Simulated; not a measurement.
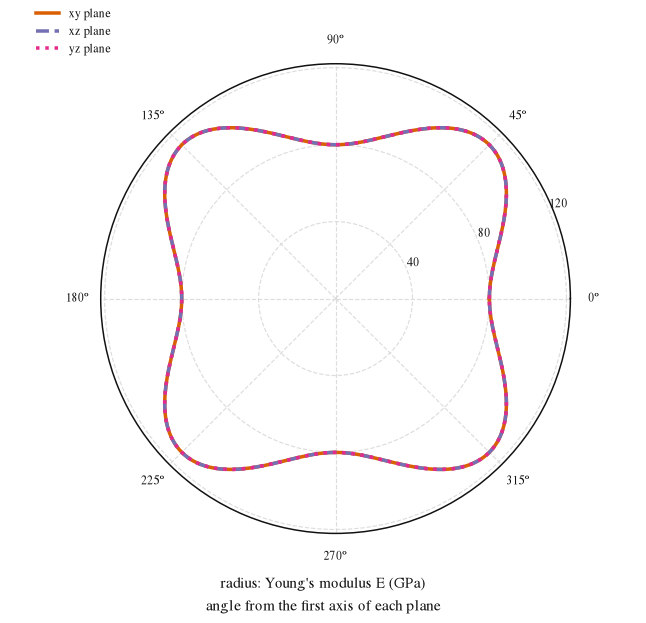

The picture above shows the Young's modulus as a function of direction in the xy, xz and yz planes.

Calculation: plane-wave DFT, no spin polarisation; elastic constants in Voigt order on the axes of the given cell. Level: PBEsol.

**For which of these solids was it computed?**
A. C, P6_3/mmc (No. 194), 5.7 Å³/atom
B. CaO, Fm-3m (No. 225), 13.9 Å³/atom
C. GaAs, F-43m (No. 216), 22.6 Å³/atom
D. CdSe, F-43m (No. 216), 28.9 Å³/atom

C, GaAs: E along x, y, z: 79.9, 79.9, 79.9 GPa. The others give: CdSe, E along x, y, z: 26.9, 26.9, 26.9 GPa; CaO, E along x, y, z: 177, 177, 177 GPa; C, E along x, y, z: 1150, 1150, 1390 GPa.

For C, limits of the calculation: cell stressed by over 3 GPa; pulay correction over one gpa.

Run times: 4 timed runs behind this (PBEsol elastic-constant; inputs of 2 to 4 atoms) took 3.7 to 20 s of wall time each, on 2 threads of Arm Neoverse V1 or Intel Xeon at 2.6 GHz (Ice Lake). The hosts were shared, and the program was a development build.
